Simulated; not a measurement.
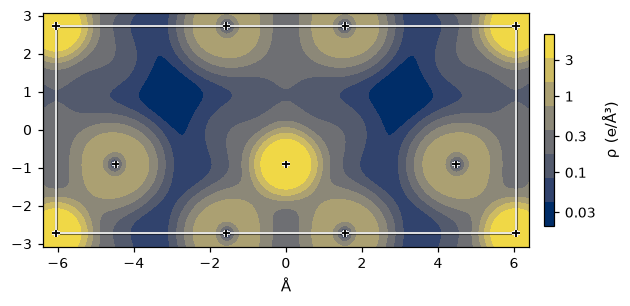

The valence pseudo-density on a plane through atoms (crosses mark nuclei in the plane).

All numbers below come from DFT PBE+D3(BJ), scalar-relativistic, plane waves, PAW.

Candidates:
A. MoS₂, a = 3.15 Å, b = 3.15 Å, c = 12.09 Å, α = 90.00°, β = 90.00°, γ = 120.00°. Space group P6₃/mmc; computed without spin polarisation.
B. CoCl₂ (slab), a = 3.50 Å, b = 3.50 Å, c = 31.35 Å, α = 90.00°, β = 90.00°, γ = 120.00°. Spin-polarised.

**Which candidate gave the map?**

Candidate A: MoS₂ on the (110) plane of the conventional cell, which holds Mo and S. Mo–S (2.40 Å): the density is about 0.61 e/Å³ at the midpoint.

Cost: of two timed runs behind this (PBE+D3(BJ) cell relaxation), the shorter took 54 s of wall time and the longer 2.1 min, on 1 to 2 threads of Intel Xeon 6975P-C (Granite Rapids) or Intel Xeon at 2.5 GHz (Skylake/Cascade Lake). Shared hosts; development build.
